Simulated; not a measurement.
```cif
data_structure
_symmetry_space_group_name_H-M 'P 1'
_symmetry_Int_Tables_number 1
_cell_length_a 8.5260
_cell_length_b 8.5260
_cell_length_c 8.5260
_cell_angle_alpha 90.000
_cell_angle_beta 90.000
_cell_angle_gamma 90.000
_cell_volume 619.77
loop_
_atom_site_label
_atom_site_type_symbol
_atom_site_fract_x
_atom_site_fract_y
_atom_site_fract_z
_atom_site_occupancy
Ca1 Ca 0.00000 0.00000 0.00000 1
Ca2 Ca 0.50000 0.50000 0.00000 1
Ca3 Ca 0.50000 0.00000 0.50000 1
Ca4 Ca 0.00000 0.50000 0.50000 1
Sn1 Sn 0.50000 0.00000 0.00000 1
Sn2 Sn 0.00000 0.50000 0.00000 1
Sn3 Sn 0.00000 0.00000 0.50000 1
Sn4 Sn 0.50000 0.50000 0.50000 1
F1 F 0.50000 0.00000 0.23392 1
F2 F 0.00000 0.50000 0.23392 1
F3 F 0.00000 0.00000 0.73392 1
F4 F 0.50000 0.50000 0.73392 1
F5 F 0.50000 0.23392 0.00000 1
F6 F 0.00000 0.73392 0.00000 1
F7 F 0.00000 0.23392 0.50000 1
F8 F 0.50000 0.73392 0.50000 1
F9 F 0.00000 0.00000 0.26608 1
F10 F 0.50000 0.50000 0.26608 1
F11 F 0.50000 0.00000 0.76608 1
F12 F 0.00000 0.50000 0.76608 1
F13 F 0.73392 0.00000 0.00000 1
F14 F 0.23392 0.50000 0.00000 1
F15 F 0.23392 0.00000 0.50000 1
F16 F 0.73392 0.50000 0.50000 1
F17 F 0.26608 0.00000 0.00000 1
F18 F 0.76608 0.50000 0.00000 1
F19 F 0.76608 0.00000 0.50000 1
F20 F 0.26608 0.50000 0.50000 1
F21 F 0.00000 0.26608 0.00000 1
F22 F 0.50000 0.76608 0.00000 1
F23 F 0.50000 0.26608 0.50000 1
F24 F 0.00000 0.76608 0.50000 1
```

Space group Fm-3m; a structure from a database of computed crystals, not necessarily the ambient phase; started from the database_225 prototype, which need not be the ambient phase.

Computed with DFT PBE, scalar-relativistic, plane waves, PAW.

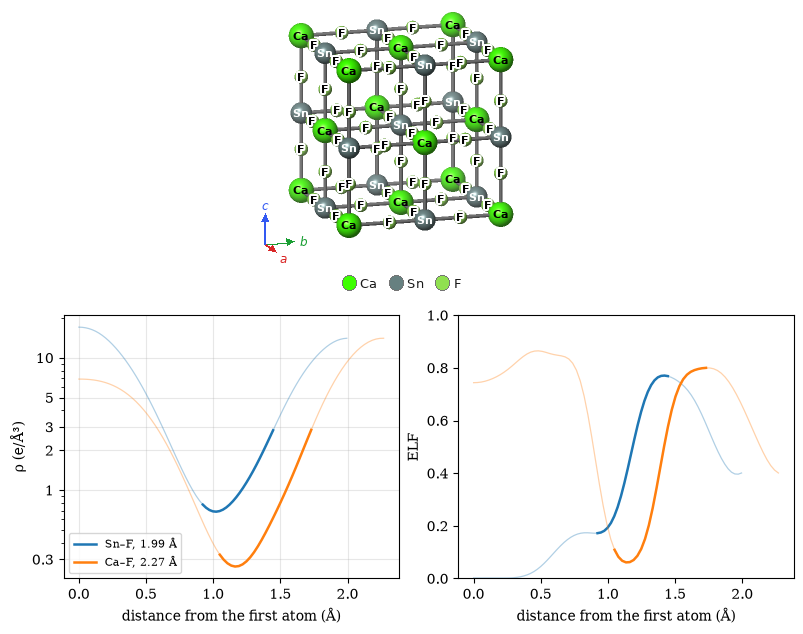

CaSnF6. Valence pseudo-density and electron localisation function along straight lines between neighbouring atoms. Thin, pale parts lie inside the atomic spheres. The structure is drawn too.

In a PAW calculation such maps are meaningful between the atoms, not at the nuclei.

> Compare the contacts.

Sn–F (1.99 Å): ρ at the midpoint is about 0.69 e/Å³; the ELF peaks at about 0.75 in the valence shell of F, 0.6 Å from its nucleus, and is about 0.20 at the midpoint; no localised pair shows between them.
Ca–F (2.27 Å): ρ at the midpoint is about 0.27 e/Å³; the ELF is about 0.05 at the midpoint: a largely ionic contact.

Cost: the PBE cell relaxation behind this (8 atoms in its input) took 36 s of wall time on one thread of virtual AMD Turin (Zen 5), with a peak memory of 0.49 GiB. Launch command: `dft run input.yaml --threads 1 --pin off --max-ram 2560MiB --backend cpu --events-out ev --progress --plain --runs-dir out`. The host was shared, so the time is rough. The program was a development build.
